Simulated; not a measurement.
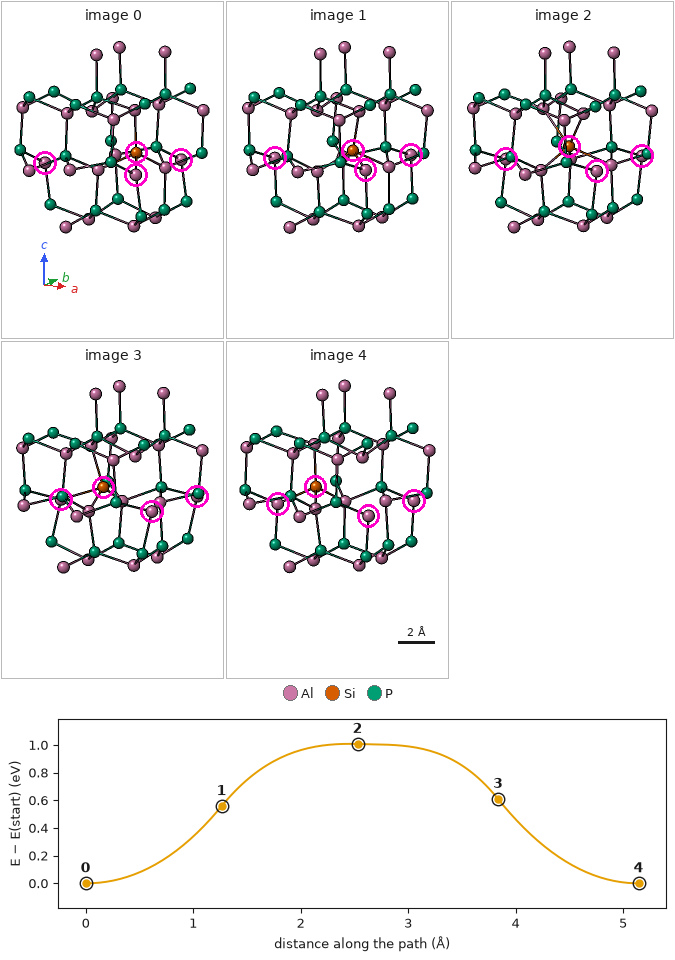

A nudged-elastic-band calculation for a defect cell of composition Al₁₆SiP₁₄ (31 atoms in the cell). Images are numbered from 0 (start) to 4 (end). A ball-and-stick model of the atoms within 6.1 Å of the middle of the path, seen slightly off an axis. The atoms that move most are ringed. Bonds to atoms that aren't drawn are left out.

These are results of an electronic-structure code, DFT PBEsol, scalar-relativistic, plane waves, PAW, not measurements. Set-up: plane-wave cutoff 420 eV; k-point mesh 2 × 2 × 2; Gaussian smearing 0.02 eV; 3 movable images; climbing image.

Read off the barrier and say what moves.

The barrier is about 1.01 eV in both directions, with image 2 at the top; the ends have the same energy. The Si atom travels furthest, 3.86 Å from end to end, along −a, on a path that bends up to 0.42 Å away from the straight line. At the highest image its nearest neighbour (Al) is 2.38 Å away, against 2.36 Å at the start, and the surrounding atoms stand up to 0.57 Å off the mean of their end positions. The band converged in 11 iterations, with a climbing image at the top.

Limits of the set-up: the k-point mesh may be coarse for a cell with partly filled bands; the periodic images lie only 7.7 Å apart, so the values are limited by the cell's size.

Cost: 5.7 min on 4 threads of Arm Neoverse V2, on a shared host, peak memory 2.8 GiB.
